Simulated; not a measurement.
# SrSi2: a tetragonal deformation path

Aim: for SrSi2, follow a tetragonal deformation at fixed volume.

Computed with an electronic-structure code (DFT PBE, scalar-relativistic, plane waves, PAW, unless a step's input says otherwise).

### Step 1. The structure to begin with

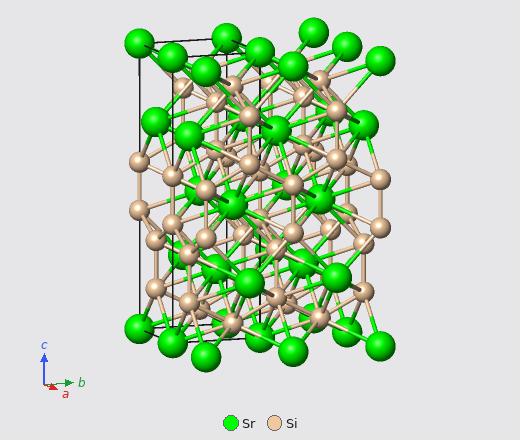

The starting structure, seen slightly off an axis (strontium green, silicon light orange). 2×2×1 cells are drawn. Atoms on the faces are drawn again on the opposite ones. The cell drawn here is the conventional one.

Structure file:

```
CELL_PARAMETERS angstrom
-2.23151 2.23151 6.91606
2.23151 -2.23151 6.91606
2.23151 2.23151 -6.91606
ATOMIC_POSITIONS crystal
Sr 0.00000 0.00000 0.00000
Sr 0.75000 0.25000 0.50000
Si 0.41545 0.41545 0.00000
Si 0.16545 0.66545 0.50000
Si 0.33455 0.83455 0.50000
Si 0.58455 0.58455 0.00000
```

It is the result of an earlier relaxation at this level (volume 22.96 Å³/atom; gap on the mesh: none (metal)).

### Step 2. The undisturbed cell

File input.yaml:

```yaml
crystal:
  lattice:
    - [-2.2315083222, 2.2315083222, 6.9160637214]
    - [2.2315083222, -2.2315083222, 6.9160637214]
    - [2.2315083222, 2.2315083222, -6.9160637214]
  atoms:
    - { symbol: Sr, position: [0.0, 0.0, 0.0] }
    - { symbol: Sr, position: [0.75, 0.25, 0.5] }
    - { symbol: Si, position: [0.4154479571, 0.4154479571, 0.0] }
    - { symbol: Si, position: [0.1654479571, 0.6654479571, 0.5] }
    - { symbol: Si, position: [0.3345520429, 0.8345520429, 0.5] }
    - { symbol: Si, position: [0.5845520429, 0.5845520429, 0.0] }
basis:
  ecutwfc: 420
kpoints:
  mp_grid: { grid: [16, 16, 16] }
hamiltonian:
  xc: pbe
scf:
  occupations: { method: gaussian, width: 0.15 }
output:
  forces: true
  stress: true
  eigenvalues: true
  write_density: true
  write_potential: true
  elf: true
  volumetric_format: npy
```

The run is started by

```sh
$ dft run input.yaml --threads 1 --pin off --max-ram 2560MiB --backend cpu --events-out ev --progress --plain --runs-dir out
```

The program printed:

```text
Warning: RAYON_NUM_THREADS=1 ignored (pool sized by the plan → 1); use --threads N
basis.fft_grid_basis auto: the FFT boxes are laid along the combinations [[1, -1, 0], [0, 1, 0], [1, 0, 1]] of the cell's own vectors, 6.312, 7.602 and 4.463 Å long. The dense box has 45×54×30 points. Along the cell's own vectors, as sized, it would have 54×54×54, 2.16 times as many. Of the 16 symmetry operations that the crystal satisfies within crystal.symmetry.tolerance (time reversal apart; of a slab, those that keep its plane) the dense box along the cell's own vectors carries 16, and the one as laid loses 14 of those. basis.fft_grid_basis: typed keeps the cell's own vectors: state it where this run's energies or levels are differenced outside the engine with another run's, or held beside a run that keeps those vectors. Those combinations have planes normal to reciprocal vector 3, as the cell's own vectors have. Each planar average written beside output.write_density, output.write_potential has a row for each plane of the box: 30. The volumetric files lie along those combinations, not along the cell's own vectors: a cube or XSF file states them, and fields.json those of NumPy files.
Engine: dft, aarch64-unknown-linux-gnu
Pseudopotentials: kind: paw
Pseudopotential: Sr, paw, valence charge 10, recommended cutoff 420 eV (normal), Sr.paw
Pseudopotential: Si, paw, valence charge 4, recommended cutoff 420 eV (normal), Si.paw
Functional definition: PBE
  parameter kappa = 0.804
  parameter beta = 0.06672455060314922
  exchange = pbe_x(kappa = kappa, mu = beta*pi^2/3)
  correlation = pbe_c(beta = beta)
Crystal: 6 atoms, lattice volume = 137.758 Å³
Basis set: ecut = 420 eV, 2743 PW (Γ), FFT grids on a1−a2, a2, a1+a3, exchange–correlation on 90×108×60 points (8 copies of the dense FFT grid, shifted against one another)
Bands: 24, of which v1, the nominal top of the filled ones, is band 18 counted from 1 (17 counted from 0)
Symmetry: 16 space group operations
Space group: I41/amd (ITA 141), of the structure as read, at distance tolerance 5.2e-5 Å
k-points: 349 of 4096
Non-local potential: Sr, projectors of the file, l = 0: 3, l = 1: 2, l = 2: 2
Non-local potential: Si, projectors of the file, l = 0: 2, l = 1: 2, l = 2: 2
PAW form: soft (Blöchl's): semilocal exchange-correlation on the pseudo side does not see the compensation charge
PAW one-centre angular grid: Sr, 110 points (default); XC on 64 Gauss nodes
PAW one-centre angular grid: Si, 110 points (default); XC on 64 Gauss nodes
Initial density: superposition of atomic densities (neutral atoms: chi_scale 0, normalization atom), corrected by the library's trained network
Initial wavefunctions: pseudopotential atomic-orbital guess
Functional: x = pbe(κ = 0.804, μ = 0.2195149727645171), c = pbe(β = 0.06672455060314922)
SCF iter   1: F=—  HF=-9633.904171 eV  |F-HF|=—  |Δ(HF+E_count)|=         —  Δρ=1.80e-3  dr2=6.31e-3  ethr=1.77e-3  ⟨swp⟩=9.5  Hψ=55498  notcnv=0
preconditioner: auto → Kerker (q_TF=auto, 2.182 Å⁻¹)  [metal: Δε(μ)=0.008 eV  Ē_g=11.394 eV  σ=0.150 eV  W_gap=0.03  n_scr=24 (ndim 8)  ℏωp=17.9 eV  f_vac=0.000  D(μ)=1.82/eV (n_scr^D=10)]
SCF iter   2: F=—  HF=-9633.903458 eV  |F-HF|=—  |Δ(HF+E_count)|=   7.13e-4  Δρ=1.11e-3  dr2=2.89e-3  ethr=1.75e-5  ⟨swp⟩=2.1  Hψ=16263  notcnv=0  defer=6
SCF iter   3: F=—  HF=-9633.902948 eV  |F-HF|=—  |Δ(HF+E_count)|=   5.10e-4  Δρ=2.62e-4  dr2=6.63e-5  ethr=8.01e-6  ⟨swp⟩=2.0  Hψ=11363  notcnv=0  defer=6
SCF iter   4: F=—  HF=-9633.902965 eV  |F-HF|=—  |Δ(HF+E_count)|=   1.77e-5  Δρ=1.29e-4  dr2=1.72e-5  ethr=1.84e-7  ⟨swp⟩=2.4  Hψ=13712  notcnv=0  defer=6
SCF iter   5: F=—  HF=-9633.902968 eV  |F-HF|=—  |Δ(HF+E_count)|=   2.72e-6  Δρ=1.59e-5  dr2=3.47e-7  ethr=4.77e-8  ⟨swp⟩=2.9  Hψ=13393  notcnv=0  defer=6
SCF iter   6: F=-9633.902968 eV  HF=-9633.902968 eV  |F-HF|=3.02e-9  |Δ(HF+E_count)|=   1.03e-7  Δρ=3.67e-6  dr2=2.65e-8  ethr=2.78e-10  ⟨swp⟩=15.6  Hψ=73770  notcnv=0
SCF 1 converged in 6 iterations: F = -9633.902968 eV  dr2 = 2.65e-8
SCF converged after 6 iterations
Free energy (F): -9633.902968 eV
Harris-Foulkes:  -9633.902968 eV  (|F-HF|=3.02e-9)
Internal energy: -9633.882299 eV  (E = F + TS)
E sigma→0 (E₀):  -9633.892633 eV
Entropy (-TS):   -0.020670 eV (-3.445 meV/atom)
Fermi energy:    8.139407 eV
--- Per-component energies (eV) ---
  E_band       = -138.952037
  E_kinetic    = 652.032774
  E_local      = -1347.962252  (includes V_loc(G=0)·N_el)
  E_nonlocal   = 505.806435
  E_hartree    = 326.900516
  E_xc         = -568.399585
  E_vxc        = -512.554472  (∫ρ·V_xc dr)
  E_paw        = -7439.381376  (= ΣΔE_a)
  E_vpaw       = -90.076398  (= ΣTr[D̂ρ^β])
  E_aug_tail   = 0.000024  (compensation charges beyond the density's cutoff)
  E_ewald      = -1762.878835
  E_smearing   = -0.020670  (= −TS)
  E_closure    = 0.000000  (closes the sum)
  Σ components = -9633.902968   (vs F -9633.902968, Δ=0.00e0)
--- Forces (eV/Å), atoms counted from 1 ---
  atom   1  Sr     0.00000000    -0.00000000     0.00000000
  atom   2  Sr     0.00000000    -0.00000000     0.00000000
  atom   3  Si     0.00000000     0.00000000     0.02452264
  atom   4  Si     0.00000000     0.00000000     0.02452264
  atom   5  Si     0.00000000     0.00000000    -0.02452264
  atom   6  Si     0.00000000     0.00000000    -0.02452264
  max |Σ_I F_I| component: 4.34e-17 eV/Å
--- Stress (GPa, compression-positive) ---
       -0.051379       0.000000       0.000000
        0.000000      -0.051379       0.000000
        0.000000       0.000000       0.057404
  P = ⅓ Tr σ = -0.0151 GPa (-0.151 kbar)
--- Band table (eV; the first three rows and the last of 349) ---
  k-point 0: bands = ["-26.7837", "-26.7656", "-9.0374", "-8.8560", "-8.8560", "-8.8427", "-8.8427", "-8.7525", "-2.7036", "-0.2311", "0.3956", "4.9976", "4.9976", "5.9986", "6.1801", "6.3408", "6.3408", "7.4237", "8.7496", "9.3623", "10.0030", "10.6771", "10.6771", "10.9399"]
  k-point 1: bands = ["-26.7833", "-26.7655", "-9.0329", "-8.8614", "-8.8598", "-8.8501", "-8.8461", "-8.7522", "-2.6510", "-0.2149", "0.4055", "4.6613", "4.7776", "5.9991", "6.3205", "6.3526", "6.4180", "7.7111", "8.8371", "9.2849", "10.0302", "10.0824", "10.6063", "10.9140"]
  k-point 2: bands = ["-26.7820", "-26.7653", "-9.0204", "-8.8762", "-8.8701", "-8.8697", "-8.8555", "-8.7523", "-2.5016", "-0.1633", "0.4123", "4.1278", "4.3619", "5.6165", "6.2690", "6.3183", "7.1915", "8.2617", "9.0882", "9.1177", "9.3983", "9.9595", "10.1301", "11.2651"]
  k-point 348: bands = ["-26.7747", "-26.7747", "-8.9006", "-8.9006", "-8.8836", "-8.8836", "-8.8147", "-8.8147", "-1.9489", "-1.9489", "3.0615", "3.0615", "4.9808", "4.9808", "6.5208", "6.5208", "6.6886", "6.6886", "9.1002", "9.1002", "10.2425", "10.2425", "11.0489", "11.0489"]
```

Run time: 89 s. Hardware: 1 thread of Arm Neoverse V1, shared host; peak memory 0.98 GiB.

The maps below are laid out on this run's own conventional cell (a, b, c = 4.463, 4.463, 13.832 Å).

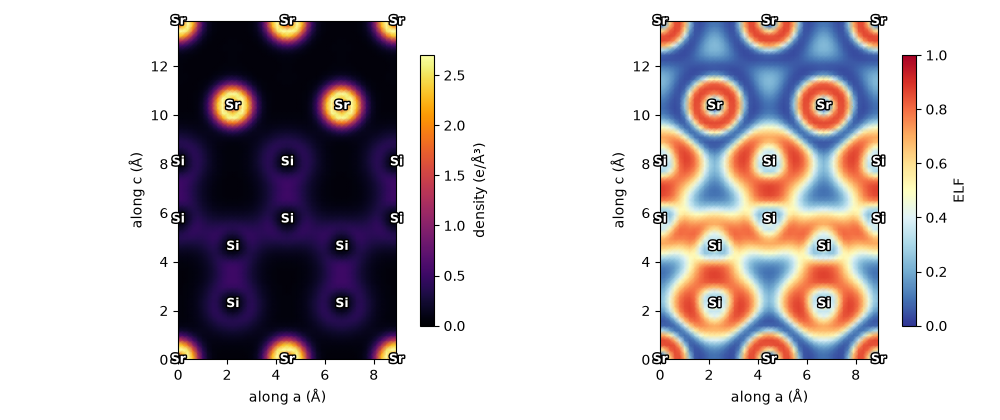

Density (left) and ELF (right) in a lattice plane of the grid's cell (edges 4.46 and 13.83 Å, at 0.000 of the third edge), which holds Sr and Si. Only atoms in the plane are labelled. Both are smooth fields of the valence electrons: close to the nuclei they are not physical.

Outside the cores ELF peaks at 0.87 on the Si–Si line, 1.2 Å from Si.

The reference gives a free energy of -9633.9030 eV, pressure -0.02 GPa, largest force 0.025 eV/Å and gap on the mesh none (metal).

### Step 3. The same system, input altered

input.yaml: that of step 2 with these lines changed.

```diff
@@ -18,11 +18,9 @@
   xc: pbe
+  hubbard: { sites: [{ species: Sr, l: f, u_eff: 30.0 }] }
 scf:
   occupations: { method: gaussian, width: 0.15 }
+  max_iter: 60
 output:
   forces: true
+  eigenvalues: true
   stress: true
-  eigenvalues: true
-  write_density: true
-  write_potential: true
-  elf: true
-  volumetric_format: npy
```

The run is started by

```sh
$ dft run input.yaml --threads 1 --pin off --max-ram 2560MiB --backend cpu --events-out ev --progress --plain --runs-dir out
```

The program printed:

```text
Error: inconsistent input (hamiltonian.hubbard.sites[].l, hamiltonian.hubbard.sites[].shell): the file of Sr doesn't list 4f, and it can't be added: PBE doesn't bind the shell 4f of the free atom, whose level lies at +0.95 eV. Type an atom or ion with it (hamiltonian.pseudopotentials.projection_atoms), take another file or name another shell
```

It took 0.12 s on 1 thread of Arm Neoverse V1, shared host; peak memory 0.074 GiB.

### Step 4. Why it ended so

Nothing was computed: the input was turned down at the start. It says: «inconsistent input (hamiltonian.hubbard.sites[].l, hamiltonian.hubbard.sites[].shell): the file of Sr doesn't list 4f, and it can't be added: PBE doesn't bind the shell 4f of the free atom, whose level lies at +0.95 eV ...»

The suspect setting: hamiltonian.hubbard.sites is [{species: Sr, l: f, u_eff: 30.0}]. The Hubbard term names a species or shell that the system's potentials don't have.

What to do: delete hamiltonian.hubbard.sites.

### Step 5. Setting up a tetragonal deformation path

At fixed volume and fractional coordinates, lengths along (0.000, 0.000, 1.000) are scaled against those across it; ρ is that ratio over its starting value.

### Step 6. Point ρ = 0.850

input.yaml: that of step 2 with these lines changed.

```diff
@@ -2,5 +2,5 @@
   lattice:
-    - [-2.2315083222, 2.2315083222, 6.9160637214]
-    - [2.2315083222, -2.2315083222, 6.9160637214]
-    - [2.2315083222, 2.2315083222, -6.9160637214]
+    - [-2.3557301244, 2.3557301244, 6.2059023331]
+    - [2.3557301244, -2.3557301244, 6.2059023331]
+    - [2.3557301244, 2.3557301244, -6.2059023331]
   atoms:
@@ -24,5 +24 @@
   eigenvalues: true
-  write_density: true
-  write_potential: true
-  elf: true
-  volumetric_format: npy
```

The run is started by

```sh
$ dft run input.yaml --threads 1 --pin off --max-ram 2560MiB --backend cpu --events-out ev --progress --plain --runs-dir out
```

The program printed (excerpt; [...] marks lines left out):

```text
Warning: RAYON_NUM_THREADS=1 ignored (pool sized by the plan → 1); use --threads N
[...]
[... 4 set-up lines as earlier in the session ...]
[...]
Crystal: 6 atoms, lattice volume = 137.758 Å³
Basis set: ecut = 420 eV, 2685 PW (Γ), FFT grids on a1+a3, a2+a3, a3, exchange–correlation on 64×64×96 points (8 copies of the dense FFT grid, shifted against one another)
Bands: 24, of which v1, the nominal top of the filled ones, is band 18 counted from 1 (17 counted from 0)
[... 2 set-up lines as earlier in the session ...]
k-points: 349 of 4096
[...]
SCF iter   1: F=—  HF=-9632.778645 eV  |F-HF|=—  |Δ(HF+E_count)|=         —  Δρ=1.66e-3  dr2=3.58e-3  ethr=1.77e-3  ⟨swp⟩=8.8  Hψ=53719  notcnv=0
[...]
SCF iter   6: F=-9632.779006 eV  HF=-9632.779006 eV  |F-HF|=1.93e-9  |Δ(HF+E_count)|=   8.58e-8  Δρ=2.01e-6  dr2=5.08e-9  ethr=2.78e-10  ⟨swp⟩=10.0  Hψ=46178  notcnv=0
[...]
SCF converged after 6 iterations
Free energy (F): -9632.779006 eV
[...]
E sigma→0 (E₀):  -9632.763374 eV
Entropy (-TS):   -0.031266 eV (-5.211 meV/atom)
Fermi energy:    8.026103 eV
[...]
--- Forces (eV/Å), atoms counted from 1 ---
  atom   1  Sr     0.00000000     0.00000000     0.00000000
  atom   2  Sr    -0.00000000    -0.00000000     0.00000000
  atom   3  Si     0.00000000     0.00000000    -2.70833950
  atom   4  Si     0.00000000     0.00000000    -2.70833950
  atom   5  Si     0.00000000     0.00000000     2.70833950
  atom   6  Si     0.00000000     0.00000000     2.70833950
[...]
--- Stress (GPa, compression-positive) ---
       -3.008613       0.000000      -0.000000
        0.000000      -3.008613       0.000000
       -0.000000      -0.000000      22.185672
  P = ⅓ Tr σ = 5.3895 GPa (53.895 kbar)
--- Band table (eV; the first three rows and the last of 349) ---
[... band rows left out ...]
[...]
```

Run time: 65 s. Hardware: 1 thread of Arm Neoverse V1, shared host; peak memory 0.97 GiB.

### Step 7. Point ρ = 1.200

input.yaml: that of step 6 with these lines changed.

```diff
@@ -2,5 +2,5 @@
   lattice:
-    - [-2.3557301244, 2.3557301244, 6.2059023331]
-    - [2.3557301244, -2.3557301244, 6.2059023331]
-    - [2.3557301244, 2.3557301244, -6.2059023331]
+    - [-2.0999297299, 2.0999297299, 7.8099181678]
+    - [2.0999297299, -2.0999297299, 7.8099181678]
+    - [2.0999297299, 2.0999297299, -7.8099181678]
   atoms:
```

The run is started by

```sh
$ dft run input.yaml --threads 1 --pin off --max-ram 2560MiB --backend cpu --events-out ev --progress --plain --runs-dir out
```

The program printed (excerpt; [...] marks lines left out):

```text
Warning: RAYON_NUM_THREADS=1 ignored (pool sized by the plan → 1); use --threads N
[...]
[... 4 set-up lines as earlier in the session ...]
[...]
Crystal: 6 atoms, lattice volume = 137.758 Å³
Basis set: ecut = 420 eV, 2647 PW (Γ), FFT grids on a1+a3, a2+a3, a3, exchange–correlation on 60×60×120 points (8 copies of the dense FFT grid, shifted against one another)
Bands: 24, of which v1, the nominal top of the filled ones, is band 18 counted from 1 (17 counted from 0)
[... 2 set-up lines as earlier in the session ...]
k-points: 349 of 4096
[...]
SCF iter   1: F=—  HF=-9633.282534 eV  |F-HF|=—  |Δ(HF+E_count)|=         —  Δρ=2.23e-3  dr2=1.43e-2  ethr=1.77e-3  ⟨swp⟩=9.9  Hψ=56155  notcnv=0
[...]
SCF iter   6: F=-9633.278562 eV  HF=-9633.278562 eV  |F-HF|=1.48e-9  |Δ(HF+E_count)|=   3.44e-7  Δρ=5.79e-6  dr2=8.07e-8  ethr=2.78e-10  ⟨swp⟩=9.3  Hψ=52668  notcnv=0
[...]
SCF converged after 6 iterations
Free energy (F): -9633.278562 eV
[...]
E sigma→0 (E₀):  -9633.261427 eV
Entropy (-TS):   -0.034270 eV (-5.712 meV/atom)
Fermi energy:    8.093542 eV
[...]
--- Forces (eV/Å), atoms counted from 1 ---
  atom   1  Sr     0.00000000     0.00000000     0.00000000
  atom   2  Sr    -0.00000000     0.00000000     0.00000000
  atom   3  Si    -0.00000000     0.00000000     0.34761399
  atom   4  Si     0.00000000    -0.00000000     0.34761399
  atom   5  Si     0.00000000     0.00000000    -0.34761399
  atom   6  Si     0.00000000     0.00000000    -0.34761399
[...]
--- Stress (GPa, compression-positive) ---
        1.490537      -0.000000       0.000000
       -0.000000       1.490537       0.000000
        0.000000       0.000000      -3.966606
  P = ⅓ Tr σ = -0.3285 GPa (-3.285 kbar)
--- Band table (eV; the first three rows and the last of 349) ---
[... band rows left out ...]
[...]
```

Run time: 67 s. Hardware: 1 thread of Arm Neoverse V1, shared host; peak memory 0.97 GiB.

### Step 8. Changed: lower_state_search off

input.yaml: that of step 7 with these lines changed.

```diff
@@ -20,5 +20,6 @@
   occupations: { method: gaussian, width: 0.15 }
+  lower_state_search: "off"
 output:
   forces: true
+  eigenvalues: true
   stress: true
-  eigenvalues: true
```

The run is started by

```sh
$ dft run input.yaml --threads 1 --pin off --max-ram 2560MiB --backend cpu --events-out ev --progress --plain --runs-dir out
```

The program printed (excerpt; [...] marks lines left out):

```text
Warning: RAYON_NUM_THREADS=1 ignored (pool sized by the plan → 1); use --threads N
[...]
[... 4 set-up lines as earlier in the session ...]
[...]
Crystal: 6 atoms, lattice volume = 137.758 Å³
Basis set: ecut = 420 eV, 2647 PW (Γ), FFT grids on a1+a3, a2+a3, a3, exchange–correlation on 60×60×120 points (8 copies of the dense FFT grid, shifted against one another)
Bands: 24, of which v1, the nominal top of the filled ones, is band 18 counted from 1 (17 counted from 0)
[... 2 set-up lines as earlier in the session ...]
k-points: 349 of 4096
[...]
SCF iter   1: F=—  HF=-9633.282534 eV  |F-HF|=—  |Δ(HF+E_count)|=         —  Δρ=2.23e-3  dr2=1.43e-2  ethr=1.77e-3  ⟨swp⟩=9.9  Hψ=56155  notcnv=0
[...]
SCF iter   6: F=-9633.278562 eV  HF=-9633.278562 eV  |F-HF|=1.48e-9  |Δ(HF+E_count)|=   3.44e-7  Δρ=5.79e-6  dr2=8.07e-8  ethr=2.78e-10  ⟨swp⟩=9.3  Hψ=52668  notcnv=0
[...]
SCF converged after 6 iterations
Free energy (F): -9633.278562 eV
[...]
E sigma→0 (E₀):  -9633.261427 eV
Entropy (-TS):   -0.034270 eV (-5.712 meV/atom)
Fermi energy:    8.093542 eV
[...]
--- Forces (eV/Å), atoms counted from 1 ---
  atom   1  Sr     0.00000000     0.00000000     0.00000000
  atom   2  Sr    -0.00000000     0.00000000     0.00000000
  atom   3  Si    -0.00000000     0.00000000     0.34761399
  atom   4  Si     0.00000000    -0.00000000     0.34761399
  atom   5  Si     0.00000000     0.00000000    -0.34761399
  atom   6  Si     0.00000000     0.00000000    -0.34761399
[...]
--- Stress (GPa, compression-positive) ---
        1.490537      -0.000000       0.000000
       -0.000000       1.490537       0.000000
        0.000000       0.000000      -3.966606
  P = ⅓ Tr σ = -0.3285 GPa (-3.285 kbar)
--- Band table (eV; the first three rows and the last of 349) ---
[... band rows left out ...]
[...]
```

It took 70 s on 1 thread of Arm Neoverse V1, shared host; peak memory 0.97 GiB.

```tsv
run	ending	energy change	pressure (GPa)	gap (eV)	force (eV/Å)	cycles	time
step 7	converged	0	-0.3	0.00	0.35	6	67 s
variant	converged	0.0 meV/atom	-0.3	0.00	0.35	6	70 s
```

The changed input (search for lower states) leaves the energy the same to the digits printed.

### Step 9. Point ρ = 0.920

input.yaml: that of step 7 with these lines changed.

```diff
@@ -2,5 +2,5 @@
   lattice:
-    - [-2.0999297299, 2.0999297299, 7.8099181678]
-    - [2.0999297299, -2.0999297299, 7.8099181678]
-    - [2.0999297299, 2.0999297299, -7.8099181678]
+    - [-2.294400534, 2.294400534, 6.542105412]
+    - [2.294400534, -2.294400534, 6.542105412]
+    - [2.294400534, 2.294400534, -6.542105412]
   atoms:
@@ -24 +24,5 @@
   eigenvalues: true
+  write_density: true
+  write_potential: true
+  elf: true
+  volumetric_format: npy
```

The run is started by

```sh
$ dft run input.yaml --threads 1 --pin off --max-ram 2560MiB --backend cpu --events-out ev --progress --plain --runs-dir out
```

The program printed (excerpt; [...] marks lines left out):

```text
[...]
SCF converged after 6 iterations
Free energy (F): -9633.619529 eV
[...]
E sigma→0 (E₀):  -9633.607137 eV
Entropy (-TS):   -0.024783 eV (-4.131 meV/atom)
Fermi energy:    8.049814 eV
[...]
--- Forces (eV/Å), atoms counted from 1 ---
  atom   1  Sr     0.00000000     0.00000000     0.00000000
  atom   2  Sr     0.00000000     0.00000000     0.00000000
  atom   3  Si    -0.00000000     0.00000000    -1.01772038
  atom   4  Si     0.00000000     0.00000000    -1.01772038
  atom   5  Si    -0.00000000     0.00000000     1.01772038
  atom   6  Si    -0.00000000     0.00000000     1.01772038
[...]
--- Stress (GPa, compression-positive) ---
       -1.886196       0.000000       0.000000
        0.000000      -1.886196       0.000000
        0.000000       0.000000      10.212544
  P = ⅓ Tr σ = 2.1467 GPa (21.467 kbar)
--- Band table (eV; the first three rows and the last of 349) ---
  k-point 0: bands = ["-26.8534", "-26.8276", "-9.1215", "-8.9326", "-8.9326", "-8.9082", "-8.9082", "-8.7957", "-2.7825", "0.1357", "0.2140", "4.8773", "4.8773", "5.8236", "6.1843", "6.1843", "6.3639", "7.2197", "8.7954", "9.9762", "10.3621", "10.5773", "10.6940", "10.6940"]
[...]
```

It took 91 s on 1 thread of Arm Neoverse V1, shared host; peak memory 1 GiB.

Axes a, b and c in the maps are those of this run's conventional cell (a, b, c = 4.589, 4.589, 13.084 Å).

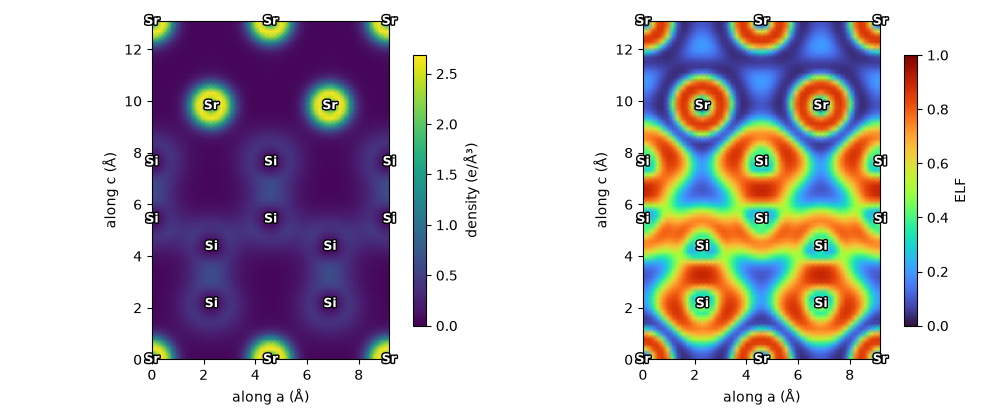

Density (left) and ELF (right) in a lattice plane of the grid's cell (edges 4.59 and 13.08 Å, at 0.000 of the third edge), which holds Sr and Si. Only atoms in the plane are labelled. Both are smooth fields of the valence electrons: close to the nuclei they are not physical.

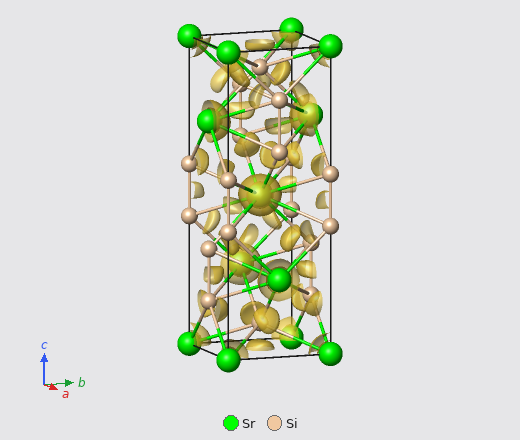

Surface of ELF = 0.81, drawn in one cell.

Maxima of ELF outside the ion cores: 0.90 on the Si–Si line, 1.1 Å from Si; 0.87 in the shell around Si, 1.0 Å from Si; 0.87 on the Si–Sr line, 1.0 Å from Si.

[end of part 1 of 2]
